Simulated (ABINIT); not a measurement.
## Single-point calculation, with input and output: HfO2 (part 2 of 2)

HfO2 (12 atoms in the cell); Kohn-Sham DFT of a periodic cell, PBE, JTH PAW PBE v2.0, no spin polarisation (ABINIT 10.8.3); cutoff 625.86 eV, 5×5×5 k-mesh, fermi-dirac of 0.05 eV. The structure derives from an entry of the Crystallography Open Database.

Geometry of the input (Å; fractional positions):
```
5.1180  0.0000  0.0000
0.0000  5.1857  0.0000
-0.8587  0.0000  5.2139
Hf 0.2794  0.4668  0.7065
Hf 0.7315  0.9663  0.7931
Hf 0.7270  0.5520  0.2951
Hf 0.2874  0.0349  0.2043
O  0.0660  0.1739  0.8432
O  0.9303  0.6680  0.6502
O  0.9318  0.8452  0.1570
O  0.0624  0.3288  0.3445
O  0.4551  0.7425  0.9818
O  0.5519  0.2381  0.5192
O  0.5428  0.2542  0.0112
O  0.4421  0.7728  0.4835
```

## Log, continued
```
--- !ResultsGS
iteration_state: {dtset: 1, }
comment   : Summary of ground state results
lattice_vectors:
- [  9.6716183,   0.0000000,   0.0000000, ]
- [  0.0000000,   9.7995528,   0.0000000, ]
- [ -1.6226380,   0.0000000,   9.8527810, ]
lattice_lengths: [   9.67162,    9.79955,    9.98550, ]
lattice_angles: [ 90.000,  99.352,  90.000, ] # degrees, (23, 13, 12)
lattice_volume:   9.3382228E+02
convergence: {deltae:  2.842E-12, res2:  8.362E-10, residm:  5.297E-04, diffor: null, }
etotal    :  -3.30267249E+02
entropy   :   0.00000000E+00
fermie    :   7.66611328E-02
cartesian_stress_tensor: # hartree/bohr^3
- [ -9.69140027E-05,  -3.78433071E-05,   2.66991161E-06, ]
- [ -3.78433071E-05,  -9.87617450E-05,   3.16908311E-05, ]
- [  2.66991161E-06,   3.16908311E-05,  -1.29678558E-04, ]
pressure_GPa:   3.1908E+00
xred      :
- [  2.7940E-01,   4.6677E-01,   7.0653E-01, Hf]
- [  7.3145E-01,   9.6633E-01,   7.9314E-01, Hf]
- [  7.2699E-01,   5.5204E-01,   2.9511E-01, Hf]
- [  2.8744E-01,   3.4940E-02,   2.0426E-01, Hf]
- [  6.5992E-02,   1.7392E-01,   8.4318E-01,  O]
- [  9.3025E-01,   6.6801E-01,   6.5019E-01,  O]
- [  9.3176E-01,   8.4517E-01,   1.5697E-01,  O]
- [  6.2374E-02,   3.2876E-01,   3.4450E-01,  O]
- [  4.5514E-01,   7.4250E-01,   9.8180E-01,  O]
- [  5.5185E-01,   2.3813E-01,   5.1922E-01,  O]
- [  5.4282E-01,   2.5417E-01,   1.1217E-02,  O]
- [  4.4212E-01,   7.7275E-01,   4.8353E-01,  O]
cartesian_forces: # hartree/bohr
- [ -3.63355057E-03,  -2.25400071E-02,  -7.36776793E-03, ]
- [ -5.20626143E-03,   3.84525229E-03,  -1.67805123E-03, ]
- [  6.18761205E-03,  -2.15732916E-02,  -4.88878530E-03, ]
- [ -1.79860037E-02,   2.95896216E-02,   3.24299169E-03, ]
- [  6.22389460E-03,   2.62773632E-03,  -1.39685007E-03, ]
- [ -4.07297891E-03,   6.46335596E-03,   7.08332900E-03, ]
- [ -3.38599623E-03,  -1.13519266E-02,   8.08751318E-04, ]
- [  8.04493081E-03,   5.51430905E-03,  -1.35706283E-03, ]
- [ -4.08372837E-03,  -1.10823833E-03,   1.16478419E-03, ]
- [ -6.38503914E-04,   1.94839568E-02,  -6.46299059E-03, ]
- [  9.80463759E-03,   1.24093916E-02,   8.78288611E-03, ]
- [  8.74594809E-03,  -2.33601599E-02,   2.06876564E-03, ]
force_length_stats: {min:   4.38882123E-03, max:   3.47787152E-02, mean:   1.62924359E-02, }
...

 Integrated electronic density in atomic spheres:
 ------------------------------------------------
 Atom  Sphere_radius  Integrated_density
    1        2.41119          9.50540905
    2        2.41119          9.55482457
    3        2.41119          9.50485568
    4        2.41119          9.54634294
    5        1.41465          4.62417640
    6        1.41465          4.64410293
    7        1.41465          4.62720850
    8        1.41465          4.60280598
    9        1.41465          4.62429411
   10        1.41465          4.60784496
   11        1.41465          4.62253949
   12        1.41465          4.62472770

================================================================================

 ----iterations are completed or convergence reached----

 Mean square residual over all n,k,spin=   97.188E-08; max=  52.965E-05
 reduced coordinates (array xred) for   12 atoms
       0.279397999998      0.466767000000      0.706526000004
       0.731452000008      0.966334000000      0.793135000008
       0.726988999990      0.552042000000      0.295107999995
       0.287442000000      0.034940000000      0.204256999993
       0.065992000010      0.173919000000      0.843175000005
       0.930251000001      0.668010000000      0.650186000004
       0.931764999991      0.845168000000      0.156970999995
       0.062373999995      0.328761000000      0.344498000000
       0.455140999993      0.742502000000      0.981803999998
       0.551852999992      0.238126000000      0.519223999998
       0.542816000008      0.254169000000      0.011216999997
       0.442124000003      0.772750000000      0.483534999994
 rms dE/dt=  1.0522E-01; max dE/dt=  2.2892E-01; dE/dt below (all hartree)
    1       0.035220900317      0.220881210016      0.066875983516
    2       0.050431559472     -0.037682531392      0.008264510724
    3      -0.059765635936      0.211407831175      0.058387302562
    4       0.174032349032     -0.289965836634     -0.060958342891
    5      -0.060116546944     -0.025751419401      0.024040903068
    6       0.039470883464     -0.063338776401     -0.076220542201
    7       0.032826649199      0.111243025496     -0.013283778490
    8      -0.077728914114     -0.054038541199      0.026603770646
    9       0.039574848161      0.010859461347     -0.017923859055
   10       0.006253952210     -0.190934841592      0.062821287144
   11      -0.094748126442     -0.121607266562     -0.070447557927
   12      -0.084508885693      0.228918341499     -0.006012669489

 cartesian coordinates (angstrom) at end:
    1      0.82329118700000     2.42051363190000     3.68373269540000
    2      3.06253561010000     5.01111822380000     4.13530051460000
    3      3.46733136370000     2.86272419940000     1.53865390410000
    4      1.29574021540000     0.18118835800000     1.06496886050000
    5     -0.38625616940000     0.90189175830000     4.39620242630000
    6      4.20273391780000     3.46409945700000     3.38998342070000
    7      4.63398807080000     4.38278769760000     0.81842593890000
    8      0.02342242520000     1.70485591770000     1.79616680220000
    9      1.48637281120000     3.85039262140000     5.11899561410000
   10      2.37854518540000     1.23484999820000     2.70716495220000
   11      2.76850066450000     1.31804418330000     0.05848394770000
   12      1.84759698940000     4.00724967500000     2.52108724780000

 cartesian forces (hartree/bohr) at end:
    1     -0.00363355057254    -0.02254000706072    -0.00736776792888
    2     -0.00520626143263     0.00384525229210    -0.00167805122562
    3      0.00618761204831    -0.02157329163385    -0.00488878530298
    4     -0.01798600372271     0.02958962156429     0.00324299169166
    5      0.00622389460176     0.00262773632281    -0.00139685007064
    6     -0.00407297890915     0.00646335595542     0.00708332900277
    7     -0.00338599622946    -0.01135192663704     0.00080875131800
    8      0.00804493081316     0.00551430905308    -0.00135706282563
    9     -0.00408372837145    -0.00110823832866     0.00116478418652
   10     -0.00063850391428     0.01948395681049    -0.00646299058864
   11      0.00980463759416     0.01240939160842     0.00878288610609
   12      0.00874594809483    -0.02336015994635     0.00206876563735
 frms,max,avg= 1.0731936E-02 2.9589622E-02  -8.125E-06  7.946E-08 -1.950E-05 h/b

 cartesian forces (eV/Angstrom) at end:
    1     -0.18684468284667    -1.15905376477913    -0.37886585984585
    2     -0.26771672686972     0.19773082296216    -0.08628886341092
    3      0.31817980448143    -1.10934325883449    -0.25139144789773
    4     -0.92487749768568     1.52155951770947     0.16676133770690
    5      0.32004552839417     0.13512363459325    -0.07182891863546
    6     -0.20944099643806     0.33235912628842     0.36423942218452
    7     -0.17411492670408    -0.58373953791195     0.04158766487376
    8      0.41368697539731     0.28355717240516    -0.06978297623670
    9     -0.20999375601394    -0.05698790615501     0.05989561107508
   10     -0.03283319138634     1.00190534249443    -0.33234033837305
   11      0.50417473628987     0.63811657306116     0.45163416229070
   12      0.44973473338171    -1.20122772183347     0.10638020626875
 frms,max,avg= 5.5185834E-01 1.5215595E+00  -4.178E-04  4.086E-06 -1.003E-03 e/A
 length scales=  1.889726125908  1.889726125908  1.889726125908 bohr
              =  1.000000000000  1.000000000000  1.000000000000 angstroms
 Fermi (or HOMO) energy (eV) =   2.08606   Average Vxc (eV)= -11.44898
 Eigenvalues (   eV  ) for nkpt=  63  k points:
 kpt#   1, nband= 58, wtk=  0.00800, kpt=  0.0000  0.0000  0.0000 (reduced coord)
 -61.43645  -61.37538  -61.24181  -61.21705  -30.40443  -30.36231  -30.32967  -30.14523
 -30.08283  -30.05725  -29.99979  -29.97013  -29.92260  -29.89577  -29.86843  -29.79266
 -18.98437  -17.65590  -17.61988  -17.39243  -17.00454  -16.78986  -16.67985  -16.55643
  -6.36891   -6.25667   -5.82664   -5.55583   -5.43646   -5.06392   -4.22713   -3.93038
  -3.81556   -3.65048   -3.48611   -3.35939   -2.98787   -2.83232   -2.74601   -2.69901
  -2.43699   -2.15236   -2.00942   -1.79432   -1.38489   -1.30931   -1.02948   -0.69689
   3.63517    4.21657    4.29039    4.68755    4.84662    5.08641    5.30260    5.41045
   5.67094    5.86896
 prteigrs : prtvol=0 or 1, do not print more k-points.

--- !EnergyTerms
iteration_state     : {dtset: 1, }
comment             : Components of total free energy in Hartree
kinetic             :  8.21962064575729E+01
hartree             :  6.01816354377237E+01
xc                  : -5.99899417078115E+01
Ewald energy        : -2.59815222304639E+02
psp_core            :  4.19488740032924E+01
local_psp           : -1.24383132695980E+02
PAW spherical_terms : -7.04056706867146E+01
internal            : -3.30267251496557E+02
'-kT*entropy'       : -3.05455450488197E-13
total_energy        : -3.30267251496557E+02
total_energy_eV     : -8.98702974487136E+03
...

--- !EnergyTermsDC
iteration_state     : {dtset: 1, }
comment             : '"Double-counting" decomposition of free energy'
band_energy         : -6.07887571311885E+01
Ewald energy        : -2.59815222304639E+02
psp_core            :  4.19488740032924E+01
xc_dc               : -7.34312361343204E+01
PAW spherical_terms :  2.18190922325812E+01
internal            : -3.30267249334274E+02
'-kT*entropy'       : -3.05455450488197E-13
total_energy_dc     : -3.30267249334275E+02
total_energy_dc_eV  : -8.98702968603266E+03
...

--- !EnergyTermsWithPAWCore
iteration_state     : {dtset: 1, }
comment             : 'Components of total free energy, including PAW core contributions'
Total energy        : -6.09169667713193E+04
Total energy DC     : -6.09169667691570E+04
Total energy (eV)   : -1.65763511174796E+06
Total energy DC (eV): -1.65763511168912E+06
...

 Cartesian components of stress tensor (hartree/bohr^3)
  sigma(1 1)= -9.69140027E-05  sigma(3 2)=  3.16908311E-05
  sigma(2 2)= -9.87617450E-05  sigma(3 1)=  2.66991161E-06
  sigma(3 3)= -1.29678558E-04  sigma(2 1)= -3.78433071E-05

-Cartesian components of stress tensor (GPa)         [Pressure=  3.1908E+00 GPa]
- sigma(1 1)= -2.85130840E+00  sigma(3 2)=  9.32376440E-01
- sigma(2 2)= -2.90567086E+00  sigma(3 1)=  7.85515115E-02
- sigma(3 3)= -3.81527490E+00  sigma(2 1)= -1.11338854E+00

== END DATASET(S) ==============================================================
================================================================================

 -outvars: echo values of variables after computation  --------
            acell      1.8897261259E+00  1.8897261259E+00  1.8897261259E+00 Bohr
           etotal     -3.3026724933E+02
            fcart     -3.6335505725E-03 -2.2540007061E-02 -7.3677679289E-03
                      -5.2062614326E-03  3.8452522921E-03 -1.6780512256E-03
                       6.1876120483E-03 -2.1573291634E-02 -4.8887853030E-03
                      -1.7986003723E-02  2.9589621564E-02  3.2429916917E-03
                       6.2238946018E-03  2.6277363228E-03 -1.3968500706E-03
                      -4.0729789092E-03  6.4633559554E-03  7.0833290028E-03
                      -3.3859962295E-03 -1.1351926637E-02  8.0875131800E-04
                       8.0449308132E-03  5.5143090531E-03 -1.3570628256E-03
                      -4.0837283714E-03 -1.1082383287E-03  1.1647841865E-03
                      -6.3850391428E-04  1.9483956810E-02 -6.4629905886E-03
                       9.8046375942E-03  1.2409391608E-02  8.7828861061E-03
                       8.7459480948E-03 -2.3360159946E-02  2.0687656374E-03
            rprim      5.1180000000E+00  0.0000000000E+00  0.0000000000E+00
                       0.0000000000E+00  5.1857000000E+00  0.0000000000E+00
                      -8.5866305980E-01  0.0000000000E+00  5.2138671406E+00
           strten     -9.6914002721E-05 -9.8761745023E-05 -1.2967855798E-04
                       3.1690831073E-05  2.6699116081E-06 -3.7843307125E-05
           xangst      8.2329118700E-01  2.4205136319E+00  3.6837326954E+00
                       3.0625356101E+00  5.0111182238E+00  4.1353005146E+00
                       3.4673313637E+00  2.8627241994E+00  1.5386539041E+00
                       1.2957402154E+00  1.8118835800E-01  1.0649688605E+00
                      -3.8625616940E-01  9.0189175830E-01  4.3962024263E+00
                       4.2027339178E+00  3.4640994570E+00  3.3899834207E+00
                       4.6339880708E+00  4.3827876976E+00  8.1842593890E-01
                       2.3422425200E-02  1.7048559177E+00  1.7961668022E+00
                       1.4863728112E+00  3.8503926214E+00  5.1189956141E+00
                       2.3785451854E+00  1.2348499982E+00  2.7071649522E+00
                       2.7685006645E+00  1.3180441833E+00  5.8483947700E-02
                       1.8475969894E+00  4.0072496750E+00  2.5210872478E+00
             xred      2.7939800000E-01  4.6676700000E-01  7.0652600000E-01
                       7.3145200001E-01  9.6633400000E-01  7.9313500001E-01
                       7.2698899999E-01  5.5204200000E-01  2.9510799999E-01
                       2.8744200000E-01  3.4940000000E-02  2.0425699999E-01
                       6.5992000010E-02  1.7391900000E-01  8.4317500000E-01
                       9.3025100000E-01  6.6801000000E-01  6.5018600000E-01
                       9.3176499999E-01  8.4516800000E-01  1.5697099999E-01
                       6.2373999995E-02  3.2876100000E-01  3.4449800000E-01
                       4.5514099999E-01  7.4250200000E-01  9.8180400000E-01
                       5.5185299999E-01  2.3812600000E-01  5.1922400000E-01
                       5.4281600001E-01  2.5416900000E-01  1.1216999997E-02
                       4.4212400000E-01  7.7275000000E-01  4.8353499999E-01
 Calculation completed.
```

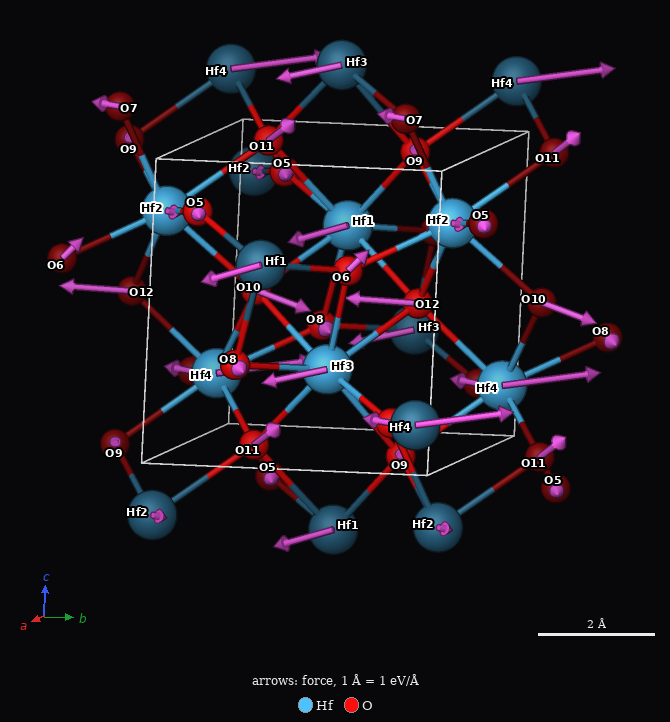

Forces on the atoms as pink arrows (ball-and-stick view of the cell of the calculation, seen slightly off an axis; neighbours outside the cell are drawn fainter; atoms are numbered from 1 in the order of the input). The largest act on Hf4 (1.79 eV/Å); O12 (1.29 eV/Å); Hf1 (1.23 eV/Å); Hf3 (1.18 eV/Å), among others. The geometry is not a stationary point of this energy.

The command was `abinit run.abi > log 2>&1`.
